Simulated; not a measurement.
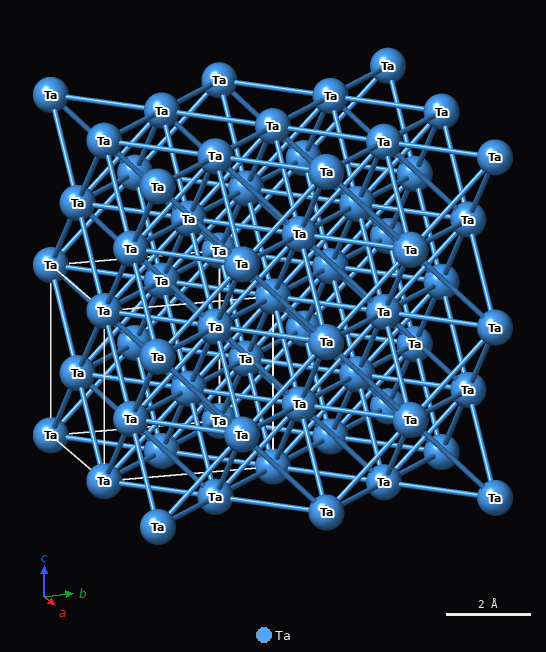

Reference structure: a symmetric starting cell of Ta. Style: ball-and-stick. Shown: the conventional cell (4 times the calculation's cell), repeated 2 × 2 × 2 with one cell outlined, slightly off an axis. Lengths and directions refer to the drawn axes.

Method: DFT PBE, scalar-relativistic, plane waves, PAW. Settings: plane-wave cutoff 420 eV; k-point mesh 14 × 14 × 14; occupations gaussian; smearing width 0.1 eV; no spin polarisation.

Change: The cell is strained by +4.3 % along c and −1.7 % across it (volume +0.9 %), the atoms keeping their fractional coordinates. No relaxation follows. The starting cell wasn't computed here and needn't be at equilibrium, so the pressure needn't be due to the change alone.

Input file:
```yaml
crystal:
  lattice:
    - [0.0, 2.0748052, 2.2014052]
    - [2.0748052, 0.0, 2.2014052]
    - [2.0748052, 2.0748052, 0.0]
  atoms:
    - { symbol: Ta, position: [0.0, 0.0, 0.0] }
basis:
  ecutwfc: 420
kpoints:
  mp_grid: { grid: [14, 14, 14] }
hamiltonian:
  xc: pbe
scf:
  occupations: { method: gaussian, width: 0.1 }
output:
  forces: true
  stress: true
  eigenvalues: true
  populations: true
```

Command:
```bash
dft run input.yaml --threads 1 --pin off --max-ram 1331MiB --backend cpu --events-out ev --progress --plain --runs-dir out
```

> What does the calculation give for the changed structure?

The pressure is −1.9 GPa (not all of it need come from the change, since the unchanged cell can be under pressure at this level too). The principal stresses (compression positive) are 2.4 GPa along c and −4.1 GPa across it. All forces vanish by symmetry. Among the bonded contacts that change: Ta–Ta 2.984 → 2.934 to 3.025 Å. The space group (tolerance 0.01 Å) goes from Fm-3m (No. 225) to I4/mmm (No. 139).

The changed structure in the same view:

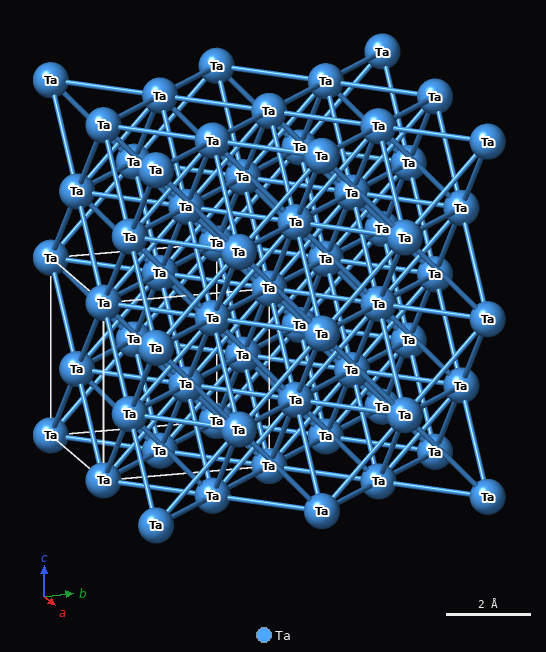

The PBE single point behind this needed 4.5 s on one thread (processor not recorded). The program was a development build.
